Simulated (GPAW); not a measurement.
System: zincblende CdTe, space group F-43m (No. 216), 2 atoms in the primitive cell.

```
Te Cd
1.0
     0.00000    3.20500    3.20500
     3.20500    0.00000    3.20500
     3.20500    3.20500    0.00000
Te Cd
1 1
Cartesian
  4.8075 4.8075 4.8075
  0.0000 0.0000 0.0000
```

GPAW 26.7.0; AM05, PAW data sets generated in the run's folder for this functional, spin-orbit coupling, no magnetisation, 6×6×6 k mesh, 600 eV cutoff, Fermi-Dirac smearing of 0.05 eV.

Predict the main features of the band structure. The path is Γ–X–W–K–Γ–L–U–W–L–K|U–X.

The material is gapped. The gap along this path is 0.52 eV and direct: both edges lie at Γ. The valence-band top at Γ is fourfold; a twofold level follows 0.97 eV lower. The direct gaps are 0.52 eV at Γ, 4.38 eV at X and 4.48 eV at K.

Spin-orbit coupling was added after a scalar SCF, so levels and gaps hold it while energy, forces, pressure and moments don't. This program's spin-orbit splittings come out too wide for heavy elements. LDA, GGA and most meta-GGA functionals understate gaps.

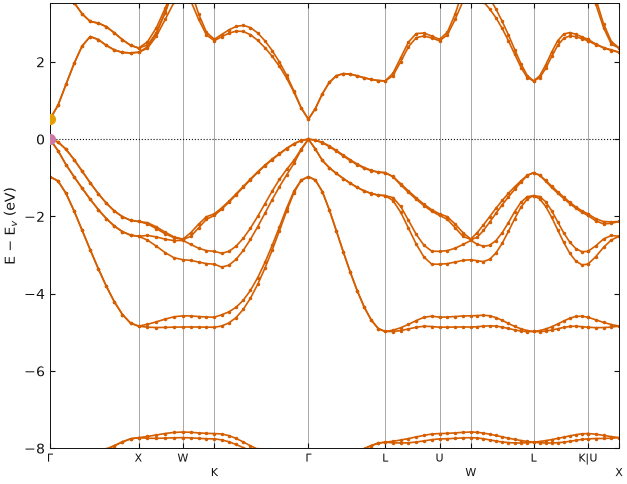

Band structure. Energies are counted from the top of the valence band.

Cost: the AM05 band structure behind this (2 atoms in its input) took 2.9 min (wall time) on one thread of Intel Xeon at 2.5 GHz (Skylake/Cascade Lake). The host was shared, so the time is rough.
